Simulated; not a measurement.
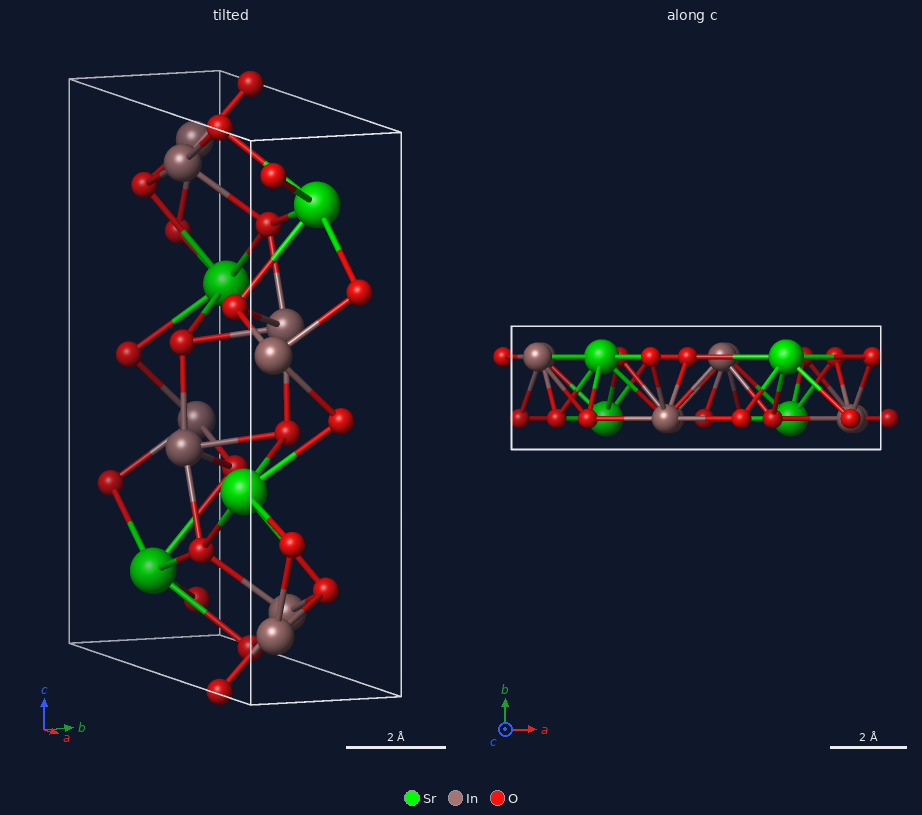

Ball-and-stick drawing of the structure, looking slightly off an axis and along the c axis. The conventional unit cell is drawn as a box.

Connected in the drawing: In–O up to 2.70 Å, O–Sr up to 3.27 Å (cut-off distances).

### Which compound is drawn?

SrIn₂O₄. The cell holds 4 Sr, 8 In, 16 O, counting shared atoms by their share.

### What lattice type does the structure have?

Primitive orthorhombic.

### Does the bonding give isolated units, chains, sheets or a framework?

The bonds build a three-dimensional framework.

Origin of the cell: a structure as deposited in the Crystallography Open Database. It was relaxed at fixed volume with DFT PBE, scalar-relativistic, plane waves, PAW.

At this level of theory the cell isn't at rest (compressed, at 4 GPa), so its distances can differ from those at equilibrium, the more so the softer the solid.

Run time: the PBE fixed-volume relaxation behind this (28 atoms in its input) took 6.2 min (wall time) on 4 threads of Arm Neoverse V1, with a peak memory of 2.5 GiB. The host was shared, and the program was a development build.
